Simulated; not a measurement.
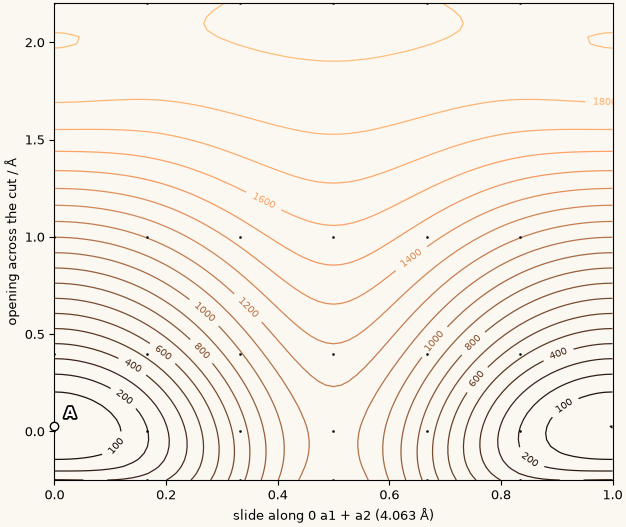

GaAs (F-43m, No. 216; 6 atoms in the cell). Rigid slide and opening across a plane, one cut a cell; the plane is (1 −1 1) of the conventional cell, and the faces at the cut hold As and Ga. First axis: slide along 0 a1 + a2 (4.063 Å). Second axis: opening across the cut. Nothing is relaxed (rigid halves). The grid has 6 × 5 points; 20 points were computed and 10 follow by symmetry. Points are written as (first, second). All energies are given in mJ/m² relative to the lowest grid point. The band gap closes in part of the range. These are results of an electronic-structure code, DFT PBE, scalar-relativistic, plane waves, PAW, not measurements. Settings: cutoff 420 eV, k-mesh 9×9×4 in the order of the run's cell vectors, gaussian smearing 0.03 eV, no spin polarisation.

The picture shows contour lines labelled in mJ/m², dots at the grid points, the point A. Between grid points the surface is interpolated.

Q: What is the easiest way out of the well at A, and how high is the barrier?

A: The easiest path leads from the well at (0.000, 0.00 Å) to its copy one period on. Its highest point lies about 1100 mJ/m² above the bottom of the first well on the interpolated surface, at (0.500, 0.00 Å). The start is the relaxed structure and all else is held, so a fully relaxed path at this level can only be lower.

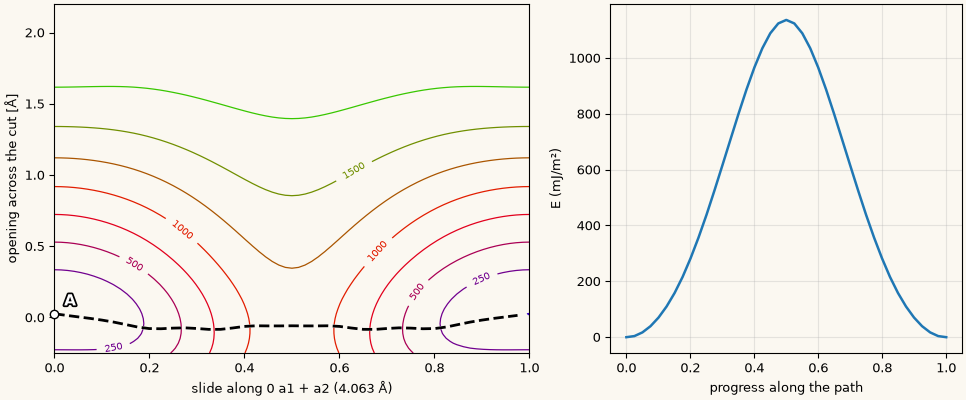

The picture shows contour lines labelled in mJ/m², a line along the lowest path, the energy along the path at the right. Between grid points the surface is interpolated.

PAW datasets: the set soft_1.

Time and hardware: the run behind this (6 atoms in its input) took 34 min on 2 threads of Arm Neoverse N1. The command was `dft run input.yaml --threads 2 --pin off --max-ram 4096MiB --backend cpu --events-out ev --progress --plain --runs-dir out`. The host was shared, and the program was a development build.
